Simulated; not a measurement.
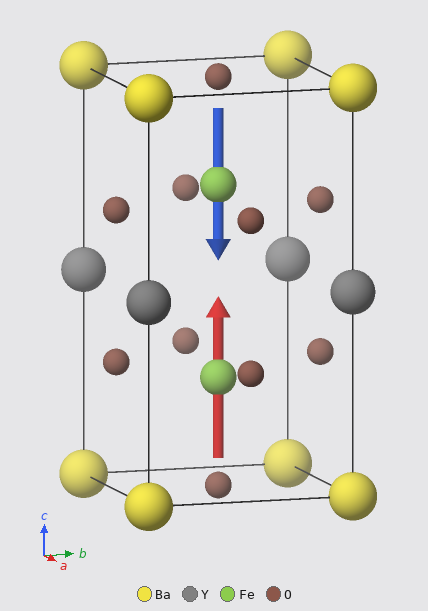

The crystal in a spheres-only representation, seen slightly off an axis. The wireframe shows the simulation cell. Arrows are the site magnetic moments above 0.25 μB (those induced on non-metal atoms are left out); longer means larger, and red and blue are up and down (without spin-orbit coupling the axis itself is arbitrary).

This is the lowest state found for BaYFe$_{2}$O$_{5}$. Method: DFT, PAW plane waves, PBE+U; an energy cutoff of 420 eV, a 5×5×3 k-point grid, Fermi-Dirac smearing of 0.11 eV, U_eff = 6.55 eV on Fe d, collinear spins.

### Which kind of magnetic order is this?

Ferrimagnetic (within this cell). Site moments: 1 Fe +3.7 μB and 1 Fe −3.2 μB. The net spin moment of the whole cell is 1.0 μB, including what lies between the atoms and on sites without an arrow.

The picture shows a structure as deposited in the Crystallography Open Database, scaled to 96.3 % of the listed volume; the geometry isn't optimised. It was run through an electronic-structure code as a DFT input.

At this level of theory the cell isn't at rest (compressed, at 12 GPa and force components up to 1.4 eV/Å), so its distances can differ from those at equilibrium, the more so the softer the solid, and its magnetic state may change on relaxation.

The run behind this (9 atoms in its input) took 57 s on 2 threads (processor not recorded). The program was a development build.
